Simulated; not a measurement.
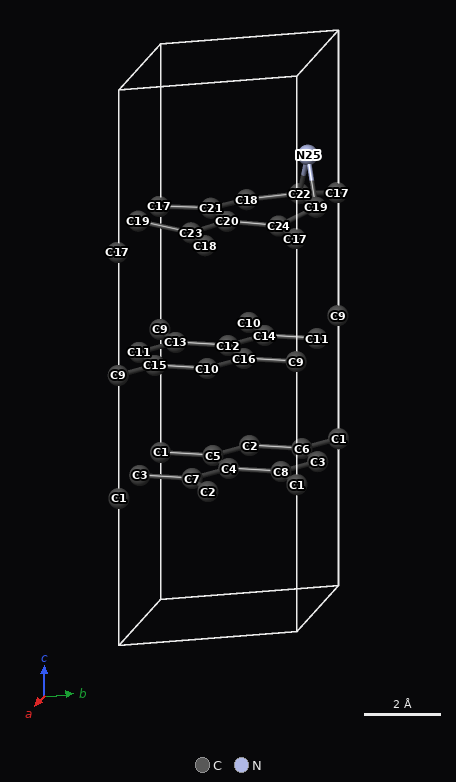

The input geometry (ball-and-stick view of the cell of the calculation, with the vacuum cut short, seen slightly off an axis; atoms are numbered from 1 in the order of the input). An atom can appear more than once, as a periodic image.

Nudged elastic band, with input and output: C₂₄N (part 1 of 4)

System: C₂₄N (slab, 25 atoms in the cell).
Method: DFT PBE+D3(BJ), scalar-relativistic, plane waves, PAW, no spin polarisation.

The structure derives from an entry of the Crystallography Open Database. The input holds or restrains some coordinates. It belongs to a series of runs on one base structure; here: climbing-image band for a hop of N. Figures and captions count atoms from 1; the log counts them from 0 in places.

## What the program printed
```
Warning: neb: disabling space-group detection — the band's intermediate images generally break the endpoint symmetry, so no spatial operation reduces the k-mesh or symmetrises the density, except that a semilocal band can use its path's symmetry ahead of convergence; time reversal is kept, so that k and −k are solved as one point where they differ and the mesh holds both, and exact exchange and, on two spinor components, a DFT+U term hold to it where the run has them: on two components no moment then forms, and a state that bears one, which a typed moment (crystal.atoms[].spin; refused beside efield: under a hybrid functional) reaches, can lie lower, under hf by electronvolts; crystal.symmetry.detect: false (a key that needs symmetry detection or time reversal refuses this as the deck is read) with time_reversal: false beside it drops time reversal too
Warning: between the path's two end points as given, atom 24 moves 2.466 Å, but a periodic copy of its final position lies 2.465 Å from its initial position (atoms with a nearer copy: 1). The path is placed between the positions as given. If the final geometry was wrapped back into the cell, it goes the long way round and its barrier is wrong: give each position of final_atoms that was wrapped, be it another atom's, in the copy that is meant, in a crystal or on a slab the one nearest to the atom's initial position, of atoms alone in their cell the one beside the others as in crystal.atoms, all in one place with crystal.atoms. If the atom really moves that far, or all atoms stand shifted by as much, ignore this warning
Engine: dft, x86_64-unknown-linux-gnu
Pseudopotentials: kind: paw
Pseudopotential: C, paw, valence charge 4, recommended cutoff 420 eV (normal), C.paw
Pseudopotential: N, paw, valence charge 5, recommended cutoff 420 eV (normal), N.paw
Functional definition: PBE
  parameter kappa = 0.804
  parameter beta = 0.06672455060314922
  exchange = pbe_x(kappa = kappa, mu = beta*pi^2/3)
  correlation = pbe_c(beta = beta)
parallel-image band execution: 4 concurrent image workers
NEB image 0
Crystal: 25 atoms, lattice volume = 541.751 Å³
Basis set: ecut = 420 eV, 10581 PW (Γ), exchange–correlation on 72×72×360 points (8 copies of the dense FFT grid, shifted against one another)
Bands: 76, of which v1, the nominal top of the filled ones, is band 51 counted from 1 (50 counted from 0)
Symmetry: 1 space group operations
k-points: 20 of 36 (time reversal used)
Non-local potential: C, projectors of the file, l = 0: 2, l = 1: 2, l = 2: 1
Non-local potential: N, projectors of the file, l = 0: 2, l = 1: 2, l = 2: 1
PAW form: soft (Blöchl's): semilocal exchange-correlation on the pseudo side does not see the compensation charge
PAW one-centre angular grid: C, 110 points (default); XC on 64 Gauss nodes
PAW one-centre angular grid: N, 110 points (default); XC on 64 Gauss nodes
Initial density: superposition of atomic densities (neutral atoms: chi_scale 0, normalization atom), corrected by the library's trained network
Initial wavefunctions: pseudopotential atomic-orbital guess
Functional: x = pbe(κ = 0.804, μ = 0.2195149727645171), c = pbe(β = 0.06672455060314922)
SCF iter   1: F=—  HF=-6405.203683 eV  |F-HF|=—  |Δ(HF+E_count)|=         —  Δρ=1.04e-2  dr2=1.53e0  ethr=1.77e-3  p=-0.294 e·Å  D=-9.83e-2 V/Å  ΔV_dip=2.53 eV  dr2_dipole=2.67e-1  V_vac-E_F(+/−)=6.83/4.30 eV  ⟨swp⟩=15.4  Hψ=12310  notcnv=0  defer=180
efield: sawtooth ramp at fractional position 0.9697 (set: `efield.ramp_position`, or a place that a band, a saddle search or an elastic batch's reference lends), width 0.0400; the density the first Hamiltonian is built on has a dipole p = -0.294 e·Å; the dipole correction subtracts the counter field D = -9.83e-2 V/Å, which shifts the + side's vacuum level by +2.53 eV against the − side's; the planar-averaged density in the ramp window peaks in size at 1.0e-5 e/Å³
preconditioner: auto → LDOS  [insulator: Δε(μ)=0.187 eV  Ē_g=14.992 eV  σ=0.100 eV  W_gap=0.72  n_scr=82 (ndim 8)  ℏωp=16.0 eV  f_vac=0.580  D(μ)=1.69/eV (n_scr^D=6)  ε∞_Penn≈2.1  β→1.0]
SCF iter   2: F=—  HF=-6405.386378 eV  |F-HF|=—  |Δ(HF+E_count)|=   1.83e-1  Δρ=1.30e-2  dr2=6.20e0  ethr=1.52e-3  p=-0.110 e·Å  D=-3.66e-2 V/Å  ΔV_dip=0.94 eV  dr2_dipole=2.51e0  V_vac-E_F(+/−)=6.36/5.42 eV  ⟨swp⟩=2.9  Hψ=2605  notcnv=0  defer=355  recentre
SCF iter   3: F=—  HF=-6405.080627 eV  |F-HF|=—  |Δ(HF+E_count)|=   3.06e-1  Δρ=3.52e-3  dr2=1.33e-1  ethr=1.52e-3  p=-0.257 e·Å  D=-8.58e-2 V/Å  ΔV_dip=2.21 eV  dr2_dipole=9.40e-3  V_vac-E_F(+/−)=6.70/4.49 eV  ⟨swp⟩=2.1  Hψ=2119  notcnv=0  defer=302
SCF iter   4: F=—  HF=-6405.098770 eV  |F-HF|=—  |Δ(HF+E_count)|=   1.81e-2  Δρ=5.38e-3  dr2=4.89e-1  ethr=1.32e-4  p=-0.309 e·Å  D=-1.03e-1 V/Å  ΔV_dip=2.66 eV  dr2_dipole=1.67e-1  V_vac-E_F(+/−)=6.73/4.07 eV  ⟨swp⟩=2.4  Hψ=2602  notcnv=0  defer=327
SCF iter   5: F=—  HF=-6405.083297 eV  |F-HF|=—  |Δ(HF+E_count)|=   1.55e-2  Δρ=2.88e-3  dr2=2.75e-1  ethr=1.32e-4  p=-0.312 e·Å  D=-1.04e-1 V/Å  ΔV_dip=2.69 eV  dr2_dipole=1.24e-1  V_vac-E_F(+/−)=6.71/4.02 eV  ⟨swp⟩=3.0  Hψ=2248  notcnv=0  defer=327
SCF iter   6: F=—  HF=-6405.064021 eV  |F-HF|=—  |Δ(HF+E_count)|=   1.93e-2  Δρ=1.25e-3  dr2=2.82e-2  ethr=1.32e-4  p=-0.280 e·Å  D=-9.34e-2 V/Å  ΔV_dip=2.40 eV  dr2_dipole=9.68e-3  V_vac-E_F(+/−)=6.68/4.28 eV  ⟨swp⟩=1.0  Hψ=1156  notcnv=0  defer=327
SCF iter   7: F=—  HF=-6405.065833 eV  |F-HF|=—  |Δ(HF+E_count)|=   1.81e-3  Δρ=1.11e-3  dr2=4.82e-2  ethr=2.79e-5  p=-0.266 e·Å  D=-8.88e-2 V/Å  ΔV_dip=2.29 eV  dr2_dipole=2.14e-2  V_vac-E_F(+/−)=6.66/4.37 eV  ⟨swp⟩=1.0  Hψ=1760  notcnv=0  defer=324
SCF iter   8: F=—  HF=-6405.063599 eV  |F-HF|=—  |Δ(HF+E_count)|=   2.23e-3  Δρ=3.67e-4  dr2=6.62e-3  ethr=2.79e-5  p=-0.273 e·Å  D=-9.11e-2 V/Å  ΔV_dip=2.34 eV  dr2_dipole=3.11e-3  V_vac-E_F(+/−)=6.67/4.32 eV  ⟨swp⟩=1.0  Hψ=1156  notcnv=0  defer=324
SCF iter   9: F=—  HF=-6405.063417 eV  |F-HF|=—  |Δ(HF+E_count)|=   1.82e-4  Δρ=2.14e-4  dr2=1.57e-3  ethr=6.55e-6  p=-0.278 e·Å  D=-9.30e-2 V/Å  ΔV_dip=2.39 eV  dr2_dipole=6.80e-4  V_vac-E_F(+/−)=6.68/4.28 eV  ⟨swp⟩=1.0  Hψ=1156  notcnv=0  defer=324
SCF iter  10: F=—  HF=-6405.063380 eV  |F-HF|=—  |Δ(HF+E_count)|=   3.64e-5  Δρ=6.29e-5  dr2=2.62e-5  ethr=1.55e-6  p=-0.277 e·Å  D=-9.25e-2 V/Å  ΔV_dip=2.38 eV  dr2_dipole=1.97e-6  V_vac-E_F(+/−)=6.68/4.29 eV  ⟨swp⟩=1.0  Hψ=1156  notcnv=0  defer=324
SCF iter  11: F=—  HF=-6405.063209 eV  |F-HF|=—  |Δ(HF+E_count)|=   1.71e-4  Δρ=2.63e-5  dr2=3.50e-5  ethr=2.59e-8  p=-0.277 e·Å  D=-9.24e-2 V/Å  ΔV_dip=2.38 eV  dr2_dipole=1.41e-5  V_vac-E_F(+/−)=6.68/4.30 eV  ⟨swp⟩=2.0  Hψ=1804  notcnv=0  defer=324
SCF iter  12: F=—  HF=-6405.063211 eV  |F-HF|=—  |Δ(HF+E_count)|=   2.03e-6  Δρ=1.63e-5  dr2=3.89e-6  ethr=2.59e-8  p=-0.277 e·Å  D=-9.25e-2 V/Å  ΔV_dip=2.38 eV  dr2_dipole=1.29e-6  V_vac-E_F(+/−)=6.68/4.30 eV  ⟨swp⟩=1.0  Hψ=1156  notcnv=0  defer=324
SCF iter  13: F=—  HF=-6405.063213 eV  |F-HF|=—  |Δ(HF+E_count)|=   1.21e-6  Δρ=8.07e-6  dr2=8.32e-7  ethr=3.85e-9  p=-0.277 e·Å  D=-9.25e-2 V/Å  ΔV_dip=2.38 eV  dr2_dipole=2.54e-7  V_vac-E_F(+/−)=6.68/4.30 eV  ⟨swp⟩=1.1  Hψ=1157  notcnv=0  defer=324
SCF iter  14: F=-6405.063214 eV  HF=-6405.063213 eV  |F-HF|=1.96e-7  |Δ(HF+E_count)|=   7.46e-7  Δρ=2.08e-6  dr2=2.28e-8  ethr=9.90e-11  p=-0.277 e·Å  D=-9.25e-2 V/Å  ΔV_dip=2.38 eV  dr2_dipole=1.32e-9  V_vac-E_F(+/−)=6.68/4.30 eV  ⟨swp⟩=3.9  Hψ=5466  notcnv=0
SCF 1 converged in 14 iterations: F = -6405.063214 eV  dr2 = 2.28e-8
  greatest PAW one-centre occupation: 0.834 electrons in one spin orbital (limit 2), on the N atom at site 24 (counted from 0), in its partial waves of l = 0
NSCF: frozen V_eff on 20 k-points
NEB image 6
SCF iter   1: F=—  HF=-6405.204285 eV  |F-HF|=—  |Δ(HF+E_count)|=         —  Δρ=1.04e-2  dr2=1.54e0  ethr=1.77e-3  p=-0.294 e·Å  D=-9.83e-2 V/Å  ΔV_dip=2.53 eV  dr2_dipole=2.68e-1  V_vac-E_F(+/−)=6.83/4.30 eV  ⟨swp⟩=15.3  Hψ=12307  notcnv=0  defer=179
efield: sawtooth ramp at fractional position 0.9697 (set: `efield.ramp_position`, or a place that a band, a saddle search or an elastic batch's reference lends), width 0.0400; the density the first Hamiltonian is built on has a dipole p = -0.294 e·Å; the dipole correction subtracts the counter field D = -9.83e-2 V/Å, which shifts the + side's vacuum level by +2.53 eV against the − side's; the planar-averaged density in the ramp window peaks in size at 1.1e-5 e/Å³
preconditioner: auto → LDOS  [insulator: Δε(μ)=0.186 eV  Ē_g=14.996 eV  σ=0.100 eV  W_gap=0.72  n_scr=82 (ndim 8)  ℏωp=16.0 eV  f_vac=0.580  D(μ)=1.69/eV (n_scr^D=6)  ε∞_Penn≈2.1  β→1.0]
SCF iter   2: F=—  HF=-6405.436805 eV  |F-HF|=—  |Δ(HF+E_count)|=   2.33e-1  Δρ=1.45e-2  dr2=8.15e0  ethr=1.52e-3  p=-0.099 e·Å  D=-3.29e-2 V/Å  ΔV_dip=0.85 eV  dr2_dipole=3.38e0  V_vac-E_F(+/−)=6.29/5.44 eV  ⟨swp⟩=3.0  Hψ=2618  notcnv=0  defer=361  recentre
SCF iter   3: F=—  HF=-6405.076816 eV  |F-HF|=—  |Δ(HF+E_count)|=   3.60e-1  Δρ=3.88e-3  dr2=1.23e-1  ethr=1.52e-3  p=-0.263 e·Å  D=-8.78e-2 V/Å  ΔV_dip=2.26 eV  dr2_dipole=3.27e-5  V_vac-E_F(+/−)=6.72/4.46 eV  ⟨swp⟩=2.1  Hψ=2151  notcnv=0  defer=284
SCF iter   4: F=—  HF=-6405.069576 eV  |F-HF|=—  |Δ(HF+E_count)|=   7.24e-3  Δρ=2.49e-3  dr2=1.10e-1  ethr=1.22e-4  p=-0.287 e·Å  D=-9.59e-2 V/Å  ΔV_dip=2.47 eV  dr2_dipole=3.90e-2  V_vac-E_F(+/−)=6.70/4.24 eV  ⟨swp⟩=2.2  Hψ=2596  notcnv=0  defer=320
SCF iter   5: F=—  HF=-6405.063435 eV  |F-HF|=—  |Δ(HF+E_count)|=   6.14e-3  Δρ=4.72e-4  dr2=4.28e-3  ethr=1.09e-4  p=-0.279 e·Å  D=-9.31e-2 V/Å  ΔV_dip=2.40 eV  dr2_dipole=1.52e-3  V_vac-E_F(+/−)=6.68/4.29 eV  ⟨swp⟩=1.6  Hψ=1167  notcnv=0  defer=320
SCF iter   6: F=—  HF=-6405.063404 eV  |F-HF|=—  |Δ(HF+E_count)|=   3.03e-5  Δρ=3.30e-4  dr2=2.60e-3  ethr=4.24e-6  p=-0.275 e·Å  D=-9.17e-2 V/Å  ΔV_dip=2.36 eV  dr2_dipole=1.10e-3  V_vac-E_F(+/−)=6.67/4.31 eV  ⟨swp⟩=2.0  Hψ=1890  notcnv=0  defer=320
SCF iter   7: F=—  HF=-6405.063336 eV  |F-HF|=—  |Δ(HF+E_count)|=   6.81e-5  Δρ=1.58e-4  dr2=5.40e-4  ethr=2.58e-6  p=-0.276 e·Å  D=-9.23e-2 V/Å  ΔV_dip=2.38 eV  dr2_dipole=1.84e-4  V_vac-E_F(+/−)=6.68/4.30 eV  ⟨swp⟩=1.0  Hψ=1156  notcnv=0  defer=320
SCF iter   8: F=—  HF=-6405.063315 eV  |F-HF|=—  |Δ(HF+E_count)|=   2.09e-5  Δρ=4.96e-5  dr2=2.85e-5  ethr=5.34e-7  p=-0.277 e·Å  D=-9.25e-2 V/Å  ΔV_dip=2.38 eV  dr2_dipole=5.87e-6  V_vac-E_F(+/−)=6.68/4.30 eV  ⟨swp⟩=1.1  Hψ=1157  notcnv=0  defer=320
SCF iter   9: F=—  HF=-6405.063157 eV  |F-HF|=—  |Δ(HF+E_count)|=   1.58e-4  Δρ=3.39e-5  dr2=2.25e-5  ethr=2.82e-8  p=-0.277 e·Å  D=-9.25e-2 V/Å  ΔV_dip=2.38 eV  dr2_dipole=8.11e-6  V_vac-E_F(+/−)=6.68/4.30 eV  ⟨swp⟩=2.0  Hψ=2095  notcnv=0  defer=322
SCF iter  10: F=—  HF=-6405.063157 eV  |F-HF|=—  |Δ(HF+E_count)|=   1.98e-7  Δρ=8.19e-6  dr2=6.49e-7  ethr=2.23e-8  p=-0.277 e·Å  D=-9.25e-2 V/Å  ΔV_dip=2.38 eV  dr2_dipole=1.60e-7  V_vac-E_F(+/−)=6.68/4.30 eV  ⟨swp⟩=1.0  Hψ=1156  notcnv=0  defer=322
SCF iter  11: F=-6405.063158 eV  HF=-6405.063158 eV  |F-HF|=2.88e-7  |Δ(HF+E_count)|=   7.59e-7  Δρ=2.94e-6  dr2=4.82e-8  ethr=9.90e-11  p=-0.277 e·Å  D=-9.25e-2 V/Å  ΔV_dip=2.38 eV  dr2_dipole=4.24e-11  V_vac-E_F(+/−)=6.68/4.30 eV  ⟨swp⟩=3.6  Hψ=5722  notcnv=0
SCF 2 converged in 11 iterations: F = -6405.063158 eV  dr2 = 4.82e-8
[... from here on the iterations of each SCF are left out, up to the last one ...]
NSCF: frozen V_eff on 20 k-points
NEB end point (image 0): max|allowed force component| = 9.381e-3 eV/Å (the criterion of neb.relax_end_points is 1.000e-2)
NEB end point (image 6): max|allowed force component| = 4.993e-3 eV/Å (the criterion of neb.relax_end_points is 1.000e-2)
NEB image 1
efield: sawtooth ramp at fractional position 0.9697 (set: `efield.ramp_position`, or a place that a band, a saddle search or an elastic batch's reference lends), width 0.0400; the density the first Hamiltonian is built on has a dipole p = -0.228 e·Å; the dipole correction subtracts the counter field D = -7.61e-2 V/Å, which shifts the + side's vacuum level by +1.96 eV against the − side's; the planar-averaged density in the ramp window peaks in size at 1.1e-5 e/Å³
preconditioner: auto → LDOS  [metal: Δε(μ)=0.019 eV  Ē_g=14.944 eV  σ=0.100 eV  W_gap=0.11  n_scr=82 (ndim 8)  ℏωp=16.0 eV  f_vac=0.579  D(μ)=4.40/eV (n_scr^D=8)  β→1.0]
SCF 3 converged in 11 iterations: F = -6404.262707 eV  dr2 = 1.84e-8
NEB image 2
efield: sawtooth ramp at fractional position 0.9697 (set: `efield.ramp_position`, or a place that a band, a saddle search or an elastic batch's reference lends), width 0.0400; the density the first Hamiltonian is built on has a dipole p = -0.213 e·Å; the dipole correction subtracts the counter field D = -7.10e-2 V/Å, which shifts the + side's vacuum level by +1.83 eV against the − side's; the planar-averaged density in the ramp window peaks in size at 1.2e-5 e/Å³
preconditioner: auto → LDOS  [metal: Δε(μ)=0.067 eV  Ē_g=14.912 eV  σ=0.100 eV  W_gap=0.34  n_scr=82 (ndim 8)  ℏωp=16.0 eV  f_vac=0.579  D(μ)=4.93/eV (n_scr^D=10)  β→1.0]
SCF 4 converged in 11 iterations: F = -6404.012572 eV  dr2 = 6.48e-8
NEB image 3
efield: sawtooth ramp at fractional position 0.9697 (set: `efield.ramp_position`, or a place that a band, a saddle search or an elastic batch's reference lends), width 0.0400; the density the first Hamiltonian is built on has a dipole p = -0.257 e·Å; the dipole correction subtracts the counter field D = -8.60e-2 V/Å, which shifts the + side's vacuum level by +2.21 eV against the − side's; the planar-averaged density in the ramp window peaks in size at 1.3e-5 e/Å³
preconditioner: auto → LDOS  [metal: Δε(μ)=0.028 eV  Ē_g=14.961 eV  σ=0.100 eV  W_gap=0.16  n_scr=82 (ndim 8)  ℏωp=16.0 eV  f_vac=0.579  D(μ)=2.86/eV (n_scr^D=8)  β→1.0]
SCF 5 converged in 11 iterations: F = -6404.607754 eV  dr2 = 4.46e-8
NEB image 4
efield: sawtooth ramp at fractional position 0.9697 (set: `efield.ramp_position`, or a place that a band, a saddle search or an elastic batch's reference lends), width 0.0400; the density the first Hamiltonian is built on has a dipole p = -0.212 e·Å; the dipole correction subtracts the counter field D = -7.09e-2 V/Å, which shifts the + side's vacuum level by +1.82 eV against the − side's; the planar-averaged density in the ramp window peaks in size at 1.2e-5 e/Å³
preconditioner: auto → LDOS  [metal: Δε(μ)=0.022 eV  Ē_g=14.911 eV  σ=0.100 eV  W_gap=0.12  n_scr=82 (ndim 8)  ℏωp=16.0 eV  f_vac=0.579  D(μ)=4.88/eV (n_scr^D=10)  β→1.0]
SCF 6 converged in 11 iterations: F = -6404.014502 eV  dr2 = 5.54e-8
NEB image 5
efield: sawtooth ramp at fractional position 0.9697 (set: `efield.ramp_position`, or a place that a band, a saddle search or an elastic batch's reference lends), width 0.0400; the density the first Hamiltonian is built on has a dipole p = -0.228 e·Å; the dipole correction subtracts the counter field D = -7.61e-2 V/Å, which shifts the + side's vacuum level by +1.96 eV against the − side's; the planar-averaged density in the ramp window peaks in size at 1.1e-5 e/Å³
preconditioner: auto → LDOS  [metal: Δε(μ)=0.014 eV  Ē_g=14.949 eV  σ=0.100 eV  W_gap=0.08  n_scr=82 (ndim 8)  ℏωp=16.0 eV  f_vac=0.579  D(μ)=4.32/eV (n_scr^D=8)  β→1.0]
SCF 7 converged in 11 iterations: F = -6404.262396 eV  dr2 = 3.34e-8
NEB iter   1: max|band force component| = 2.367e0 eV/Å  barrier→ = 1.0506 eV  barrier← = 1.0506 eV  Δτ_max = 0.0700 Å  (80 SCF iters)
NEB image 1
Initial density: handed on by an earlier stage of this run
Initial wavefunctions: those handed on with the density
efield: sawtooth ramp at fractional position 0.9697 (set: `efield.ramp_position`, or a place that a band, a saddle search or an elastic batch's reference lends), width 0.0400; the density the first Hamiltonian is built on has a dipole p = -0.238 e·Å; the dipole correction subtracts the counter field D = -7.94e-2 V/Å, which shifts the + side's vacuum level by +2.04 eV against the − side's; the planar-averaged density in the ramp window peaks in size at 7.4e-8 e/Å³
preconditioner: auto → LDOS  [metal: Δε(μ)=0.046 eV  Ē_g=14.904 eV  σ=0.100 eV  W_gap=0.25  n_scr=82 (ndim 8)  ℏωp=16.0 eV  f_vac=0.580  D(μ)=5.37/eV (n_scr^D=10)  β→1.0]
SCF 8 converged in 9 iterations: F = -6404.455365 eV  dr2 = 8.95e-8
```

Run time: the PBE+D3(BJ) path search behind this (25 atoms in its input) needed 34 min of wall time on 4 threads of Intel Xeon 6975P-C (Granite Rapids), with a peak memory of 4.4 GiB. The command was `dft run input.yaml --threads 4 --pin off --max-ram 10240MiB --backend cpu --events-out ev --progress --plain --runs-dir out`. The host was shared with other jobs. The program was a development build.
